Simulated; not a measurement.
## Nudged elastic band of Pd₁₆H (part 3 of 3)

The same run, continued: Pd₁₆H (defect cell, 17 atoms in the cell); DFT PBE, scalar-relativistic, plane waves, PAW, no spin polarisation; cutoff 420 eV, 4×4×4 k-mesh, Gaussian smearing of 0.1 eV. The structure derives from a Materials Project entry. It belongs to a series of runs on one base structure; here: climbing-image band for the jump of H by 2.79 A.

Geometry of the input (Å; fractional positions):
```
3.9422  3.9422  -3.9422
-3.9422  -3.9422  -3.9422
-3.9422  3.9422  3.9422
Pd 0.2528  0.7528  0.0001
Pd 0.5000  0.5000  0.0000
Pd 0.7473  0.2473  0.0001
Pd 0.7500  0.7500  0.5000
Pd 0.0000  0.7527  0.2528
Pd 0.2528  0.5000  0.2528
Pd 0.5000  0.2500  0.2500
Pd 0.7500  -0.0000  0.2500
Pd 0.0000  0.0000  0.0000
Pd 0.5000  0.7500  0.7500
Pd 0.7472  0.5000  0.7473
Pd 0.0000  0.5000  0.5000
Pd 0.2500  0.2500  0.5000
Pd 0.5000  -0.0000  0.5000
Pd 0.0000  0.2473  0.7473
Pd 0.2500  -0.0000  0.7500
H  -0.0006  0.4986  -0.0018
```

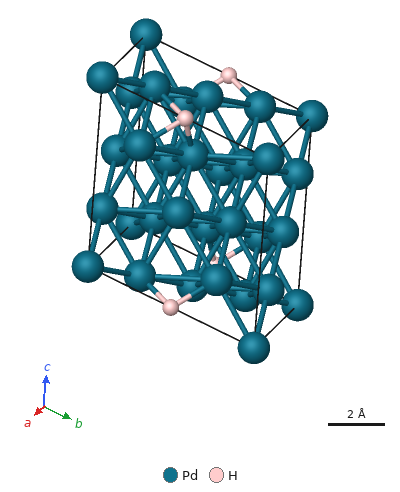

**Figure 1.** The input geometry (ball-and-stick view of the cell of the calculation, seen slightly off an axis).

## Output, continued
```
  k-point 31: bands = ["-65.1546", "-65.1478", "-65.1469", "-65.0410", "-65.0255", "-65.0244", "-65.0159", "-65.0122", "-65.0107", "-65.0098", "-65.0077", "-65.0051", "-64.9937", "-64.9847", "-64.9838", "-64.9675", "-31.0733", "-31.0181", "-31.0118", "-30.9337", "-30.9316", "-30.9081", "-30.9054", "-30.9002", "-30.8997", "-30.8787", "-30.8755", "-30.8725", "-30.8529", "-30.8521", "-30.8295", "-30.8107", "-30.8054", "-30.8003", "-30.7938", "-30.7615", "-30.7580", "-30.7468", "-30.7405", "-30.7397",
      "-30.7354", "-30.7307", "-30.7244", "-30.7227", "-30.7124", "-30.7107", "-30.6986", "-30.6826", "-30.6776", "-30.6766", "-30.6711", "-30.6683", "-30.6655", "-30.6606", "-30.6597", "-30.6542", "-30.6479", "-30.6432", "-30.6347", "-30.6273", "-30.6210", "-30.6165", "-30.5986", "-30.5956", "11.1424", "12.9041", "14.0605", "14.1086", "14.1159", "14.3068", "14.3166", "14.3468", "14.3860", "14.3962", "14.5961", "14.7820", "14.8012", "14.8152", "14.8401", "14.8468",
      "14.8520", "14.8596", "14.8902", "15.3522", "15.5343", "15.5718", "15.5993", "15.6246", "15.6453", "15.6545", "15.6973", "15.7029", "15.8240", "15.9145", "15.9480", "15.9981", "16.0144", "16.0447", "16.0461", "16.0725", "16.1041", "16.1238", "16.3271", "16.3689", "16.3732", "16.4034", "16.4105", "16.4419", "16.4494", "16.5039", "16.6830", "16.7070", "16.7480", "17.1082", "17.1889", "17.1968", "17.2452", "17.2616", "17.2803", "17.3010",
      "17.3098", "17.3289", "17.5711", "17.6283", "17.6302", "17.6981", "17.7102", "17.9530", "18.1084", "18.1387", "18.2859", "18.3086", "18.4135", "18.4160", "18.4312", "18.4349", "18.4629", "18.4670", "18.4777", "18.5061", "18.5093", "18.5372", "19.0434", "19.0572", "19.0746", "19.0837", "19.1050", "19.1218", "20.7376", "21.2411", "21.2657", "21.2958", "21.3138", "21.3208", "22.2400", "22.5778", "22.5810", "23.4435", "23.6909", "23.7047",
      "26.3059", "26.9729", "26.9787", "27.9393", "29.0210", "29.1733", "29.2819", "29.3573", "29.3583", "29.8151", "29.9317", "29.9747", "30.3134", "30.6405"]
this run last wrote the band of iteration 15 to [file]
--- NEB band (5 images, 15 band iterations, 306 SCF iterations) ---
  forward barrier  = 0.165403 eV
  backward barrier = 0.165403 eV
  lagrangian_above_aufbau_ev (what the smearing adds, to first order; not taken off the barriers): saddle image -0.091477 eV, end points -0.086861 and -0.086861 eV
  climbing image's point = of an order that was not read
  energies are F+E_penalty+E_count in eV, relative to image 0
  image     s (Å)  Δ vs image 0  max|band force component| (eV/Å)
      0    0.0000      0.000000                                 —
  *   1    1.0561      0.165403                          9.037e-3
      2    1.8108      0.081984                          8.616e-3
      3    2.5656      0.122810                          1.766e-3
      4    3.3203      0.000000                                 —
  climbing-image geometry (image 1):
  cell:  # Å, volume = 245.0713 Å³
    - [3.942249722, 3.942249722, -3.942249722]
    - [-3.942249722, -3.942249722, -3.942249722]
    - [-3.942249722, 3.942249722, 3.942249722]
  atoms:
    - { symbol: Pd, position: [0.24967815463233434, 0.7571188406866629, 0.003541663327040423] }
    - { symbol: Pd, position: [0.4989937417070844, 0.5056469215521964, 0.0035790496026447695] }
    - { symbol: Pd, position: [0.7350991180906405, 0.2515095257503276, 0.0035603406662647885] }
    - { symbol: Pd, position: [0.7524312318853845, 0.7549188723759799, 0.5039882339588178] }
    - { symbol: Pd, position: [-3.5514918654222516e-5, 0.7570698703148144, 0.2532677911842891] }
    - { symbol: Pd, position: [0.2648314303932864, 0.5163744099146252, 0.2684277576494876] }
    - { symbol: Pd, position: [0.4996109118630447, 0.2545156806150719, 0.25561818350144244] }
    - { symbol: Pd, position: [0.7479218487054595, 0.002465146211825836, 0.25118105269039204] }
    - { symbol: Pd, position: [-3.452693861890591e-5, 0.006370566940183838, 0.003636087466522022] }
    - { symbol: Pd, position: [0.5003192147793418, 0.7548707459127477, 0.7559734399499265] }
    - { symbol: Pd, position: [0.7502494210348294, 0.5074059931560123, 0.7538265292368886] }
    - { symbol: Pd, position: [-3.503244880824637e-5, 0.5055784352197379, 0.5025219741300928] }
    - { symbol: Pd, position: [0.2520078163481317, 0.25450791188757255, 0.5032248587091952] }
    - { symbol: Pd, position: [0.5009345470196744, 0.006616801206329154, 0.5045483803782833] }
    - { symbol: Pd, position: [-3.5698946016793354e-5, 0.25161864240283816, 0.7389007022419918] }
    - { symbol: Pd, position: [0.24749864857851572, 0.0024523035173831254, 0.7515222948022398] }
    - { symbol: H, position: [-3.2497185629226655e-5, 0.3472382444356909, 0.003699292904480539] }
```

## The last band as extended XYZ (Å, eV, eV/Å)
```
17
Lattice="3.9422 3.9422 -3.9422 -3.9422 -3.9422 -3.9422 -3.9422 3.9422 3.9422" Properties=species:S:1:pos:R:3:forces:R:3 image=0 energy=-111581.68548
Pd   -1.9715   -1.9709   -3.9640   -0.0001  -0.0009  -0.0010
Pd   -0.0001    0.0001   -3.9422    0.0005   0.0003  -0.0005
Pd    1.9707    1.9714   -3.9204   -0.0002  -0.0009   0.0010
Pd   -1.9711    1.9711   -3.9423    0.0000   0.0001   0.0001
Pd   -3.9637   -1.9709   -1.9711   -0.0013  -0.0010   0.0001
Pd   -1.9715    0.0218   -1.9711    0.0001   0.0011   0.0001
Pd    0.0000    1.9711   -1.9711    0.0003   0.0001   0.0000
Pd    1.9711    3.9423   -1.9711    0.0001   0.0003   0.0000
Pd   -0.0001    0.0001    0.0001    0.0005   0.0003   0.0004
Pd   -3.9423    1.9711   -1.9711    0.0003   0.0003   0.0000
Pd   -1.9715    3.9205   -1.9711   -0.0005  -0.0011   0.0001
Pd   -3.9423    0.0000   -0.0001   -0.0002   0.0001   0.0003
Pd   -1.9711    1.9711    0.0002    0.0000   0.0001  -0.0001
Pd    0.0000    3.9422    0.0002   -0.0003   0.0002  -0.0004
Pd   -3.9209    1.9713    1.9712    0.0039  -0.0005   0.0000
Pd   -1.9711    3.9421    1.9712   -0.0001   0.0005   0.0000
H    -1.9607   -1.9753   -1.9707   -0.0028   0.0009  -0.0001
17
Lattice="3.9422 3.9422 -3.9422 -3.9422 -3.9422 -3.9422 -3.9422 3.9422 3.9422" Properties=species:S:1:pos:R:3:forces:R:3 image=1 energy=-111581.52008
Pd   -2.0144   -1.9865   -3.9551   -0.0012   0.0001   0.0008
Pd   -0.0403   -0.0121   -3.9464   -0.0025  -0.0023   0.0003
Pd    1.8924    1.9205   -3.8754    0.0086   0.0071  -0.0069
Pd   -1.9967    1.9770   -3.9555   -0.0002   0.0015  -0.0028
Pd   -3.9831   -1.9863   -1.9860   -0.0004  -0.0012  -0.0012
Pd   -2.0499    0.0666   -2.0215    0.0086  -0.0069   0.0071
Pd   -0.0415    1.9739   -1.9652   -0.0037  -0.0009   0.0036
Pd    1.9486    3.9290   -1.9680    0.0020  -0.0015   0.0000
Pd   -0.0396   -0.0109   -0.0106   -0.0048  -0.0060  -0.0059
Pd   -3.9837    1.9767   -1.9680   -0.0037   0.0035  -0.0010
Pd   -2.0144    3.9291   -1.9862   -0.0012   0.0009   0.0001
Pd   -3.9743   -0.0122   -0.0119   -0.0026  -0.0012  -0.0012
Pd   -1.9937    1.9740   -0.0130    0.0021   0.0000  -0.0015
Pd   -0.0403    3.9378   -0.0118   -0.0025   0.0003  -0.0023
Pd   -3.9050    1.9208    1.9211   -0.0015   0.0060   0.0060
Pd   -1.9967    3.9287    1.9773   -0.0002  -0.0028   0.0015
H    -1.3836   -1.3544   -1.3542    0.0034   0.0034   0.0035
17
Lattice="3.9422 3.9422 -3.9422 -3.9422 -3.9422 -3.9422 -3.9422 3.9422 3.9422" Properties=species:S:1:pos:R:3:forces:R:3 image=2 energy=-111581.60350
Pd   -2.0107   -1.9678   -3.9631   -0.0047   0.0098   0.0195
Pd   -0.0599   -0.0174   -3.9679    0.0026   0.0173   0.0205
Pd    1.8752    1.9190   -3.9127   -0.0050   0.0177   0.0190
Pd   -2.0218    1.9610   -3.9587    0.0049   0.0164   0.0140
Pd   -4.0014   -1.9692   -1.9689    0.0079   0.0117   0.0117
Pd   -2.0670    0.0293   -2.0230   -0.0050   0.0190   0.0177
Pd   -0.0594    1.9569   -1.9804    0.0019   0.0206   0.0149
Pd    1.9077    3.9364   -1.9808    0.0057   0.0106   0.0185
Pd    0.0187    0.0576    0.0578   -0.0231  -0.0045  -0.0045
Pd   -4.0016    1.9616   -1.9850    0.0019   0.0149   0.0206
Pd   -2.0107    3.9212   -1.9675   -0.0047   0.0195   0.0098
Pd   -4.0110   -0.0058   -0.0055    0.0109   0.0097   0.0097
Pd   -2.0346    1.9612   -0.0056    0.0057   0.0185   0.0106
Pd   -0.0599    3.9163   -0.0171    0.0026   0.0204   0.0173
Pd   -3.9855    1.9509    1.9512    0.0198  -0.0002  -0.0002
Pd   -2.0218    3.9255    1.9613    0.0049   0.0140   0.0164
H    -1.0728   -0.8722   -0.8720   -0.0260  -0.2154  -0.2154
17
Lattice="3.9422 3.9422 -3.9422 -3.9422 -3.9422 -3.9422 -3.9422 3.9422 3.9422" Properties=species:S:1:pos:R:3:forces:R:3 image=3 energy=-111581.56267
Pd   -1.9879   -1.9690   -3.9520    0.0072  -0.0104  -0.0061
Pd   -0.0303   -0.0115   -3.9527    0.0102  -0.0074  -0.0051
Pd    1.9179    1.9050   -3.9183    0.0151  -0.0113  -0.0133
Pd   -1.9912    1.9710   -3.9535    0.0095  -0.0073  -0.0075
Pd   -3.9695   -1.9703   -1.9701    0.0106  -0.0103  -0.0103
Pd   -2.0244    0.0237   -2.0370    0.0151  -0.0132  -0.0113
Pd   -0.0295    1.9680   -1.9712    0.0101  -0.0068  -0.0074
Pd    1.9371    3.9462   -1.9633    0.0101  -0.0076  -0.0034
Pd    0.0417    0.0261    0.0264    0.0059  -0.0199  -0.0200
Pd   -3.9718    1.9708   -1.9739    0.0101  -0.0074  -0.0068
Pd   -1.9879    3.9322   -1.9687    0.0072  -0.0061  -0.0104
Pd   -3.9817    0.0039    0.0042    0.0082  -0.0076  -0.0076
Pd   -2.0051    1.9787    0.0043    0.0101  -0.0034  -0.0077
Pd   -0.0303    3.9315   -0.0112    0.0102  -0.0051  -0.0074
Pd   -3.9698    1.9697    1.9700    0.0061  -0.0049  -0.0049
Pd   -1.9912    3.9307    1.9713    0.0095  -0.0075  -0.0073
H    -1.5424   -0.4493   -0.4492   -0.1552   0.1363   0.1366
17
Lattice="3.9422 3.9422 -3.9422 -3.9422 -3.9422 -3.9422 -3.9422 3.9422 3.9422" Properties=species:S:1:pos:R:3:forces:R:3 image=4 energy=-111581.68548
Pd   -1.9711   -1.9712   -3.9422   -0.0001   0.0005   0.0000
Pd    0.0000    0.0000   -3.9422    0.0003   0.0003   0.0000
Pd    1.9708    1.9493   -3.9422   -0.0005  -0.0011   0.0001
Pd   -1.9711    1.9712   -3.9422    0.0001   0.0003   0.0000
Pd   -3.9424   -1.9710   -1.9710    0.0005   0.0003   0.0004
Pd   -1.9715    0.0002   -1.9928   -0.0001  -0.0009  -0.0010
Pd   -0.0001    1.9712   -1.9711    0.0005   0.0003  -0.0005
Pd    1.9707    3.9425   -1.9493   -0.0002  -0.0009   0.0010
Pd    0.0213    0.0002    0.0000    0.0039  -0.0005   0.0000
Pd   -3.9423    1.9711   -1.9709   -0.0003   0.0002  -0.0004
Pd   -1.9711    3.9422   -1.9712    0.0000   0.0001   0.0001
Pd   -3.9637    0.0002    0.0000   -0.0013  -0.0010   0.0001
Pd   -1.9715    1.9929    0.0000    0.0001   0.0011   0.0001
Pd    0.0000    3.9422    0.0001    0.0003   0.0001   0.0000
Pd   -3.9423    1.9711    1.9711   -0.0002   0.0001   0.0003
Pd   -1.9711    3.9422    1.9713    0.0000   0.0001  -0.0001
H    -1.9607   -0.0041    0.0004   -0.0028   0.0009  -0.0001
```

## Results in brief

| quantity | value |
| --- | --- |
| outcome | converged |
| highest image above the start | 0.165 eV |
| highest image above the end | 0.165 eV |
| electrons treated | 289 |
| wall time | 16 min (CPU time 1.6 h) |
| peak memory | 4.8 GiB |

Whether the highest image is a saddle point, and of what order, was not checked.

Hardware used: 8 threads of Intel Xeon at 2.7 GHz. The host was shared, and the program was a development build.
